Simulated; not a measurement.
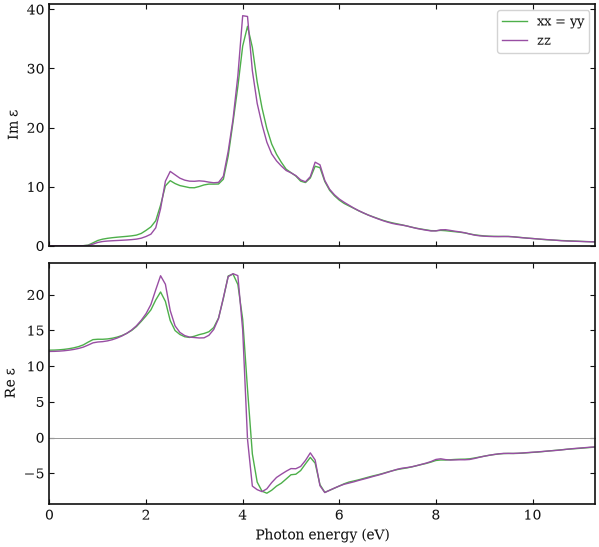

Imaginary and real parts of the dielectric function from interband transitions, 12×12×12 mesh, 0.1 eV broadening.

Calculation on AlGaAs2, space group R3m, 4 atoms in the cell.

Computed with an electronic-structure code: DFT LDA, scalar-relativistic, plane waves, PAW, no spin polarisation, 12×12×12 k mesh, 420 eV cutoff.

Q: Where does absorption set in?

A: The smallest direct gap is 0.86 eV; Im ε reaches a twentieth of its peak at about 2.0 eV, so absorption builds up slowly above the gap.

Q: Does it absorb visible light at this level?

A: It absorbs visible light at this level: direct transitions start below the visible range, in the infrared (semilocal gaps are too small, so the true onset lies higher).

Q: Where are the main peaks of Im ε?

A: The most prominent peaks of Im ε (xx = yy) lie at 4.1 eV (37). For zz they lie at 4.0 eV (39).

Independent particles: no excitons or local fields. Re ε holds only the bands summed; completed, the static electronic values are 12.30 and 12.13.

Time and hardware: the LDA single point behind this (4 atoms in its input) took 2.2 min (wall time) on 2 threads of Intel Xeon 6975P-C (Granite Rapids), with a peak memory of 2.1 GiB. The host was shared, and the program was a development build.
